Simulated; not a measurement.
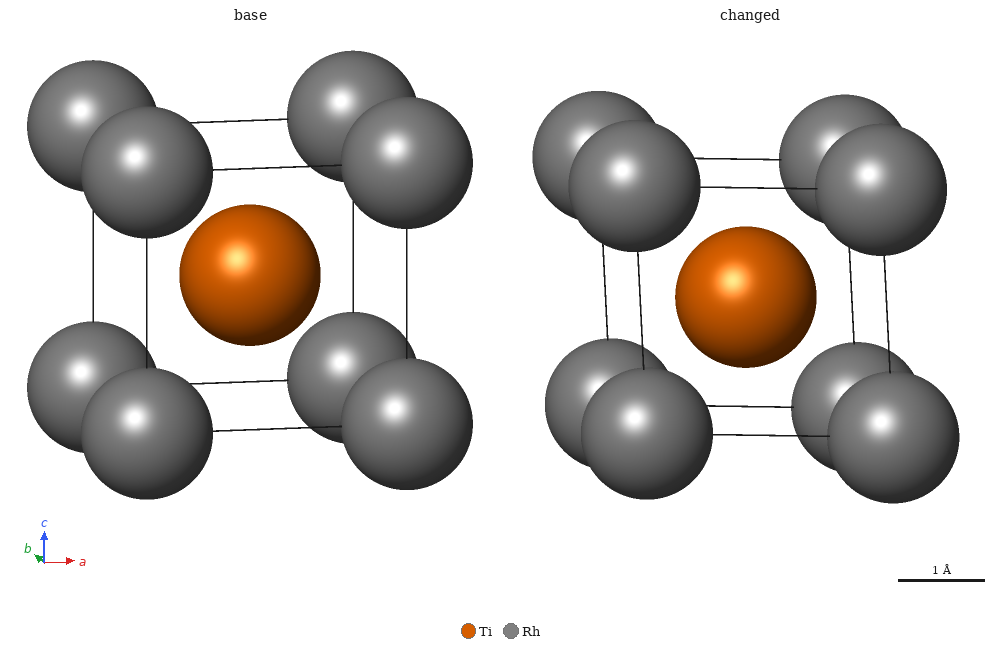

Left: a symmetric starting cell of TiRh. Right: the same structure after one change, at the same scale. A spheres-only model of the cell of the calculation, seen slightly off an axis.

Level of theory: DFT PBEsol, scalar-relativistic, plane waves, PAW. Settings: plane-wave cutoff 420 eV; k-point mesh 12 × 12 × 12; occupations gaussian; smearing width 0.1 eV; no spin polarisation.

Question: Which change leads from the left to the right?

Answer: The cell is strained by +8.0 % along [1 1 −1] and −10.0 % across it (volume −12.4 %), the atoms keeping their fractional coordinates. No relaxation follows. The starting cell wasn't computed here and needn't be at equilibrium, so the pressure needn't be due to the change alone.

Question: How do the computed properties respond?

Answer: Some distances before and after: Rh–Ti 2.698 → 2.488 to 2.915 Å. The space group (tolerance 0.01 Å) goes from Pm-3m (No. 221) to R-3m (No. 166). The pressure is 26.7 GPa (not all of it need come from the change, since the unchanged cell can be under pressure at this level too). The principal stresses (compression positive) are 9.7 GPa along [1 1 −1] and 35.2 GPa across it. All forces vanish by symmetry.

Timing: the PBEsol single point behind this (2 atoms in its input) took 2 s (wall time) on one thread (processor not recorded). Launch command: `dft run input.yaml --threads 1 --pin off --max-ram 1331MiB --backend cpu --events-out ev --progress --plain --runs-dir out`. The program was a development build.
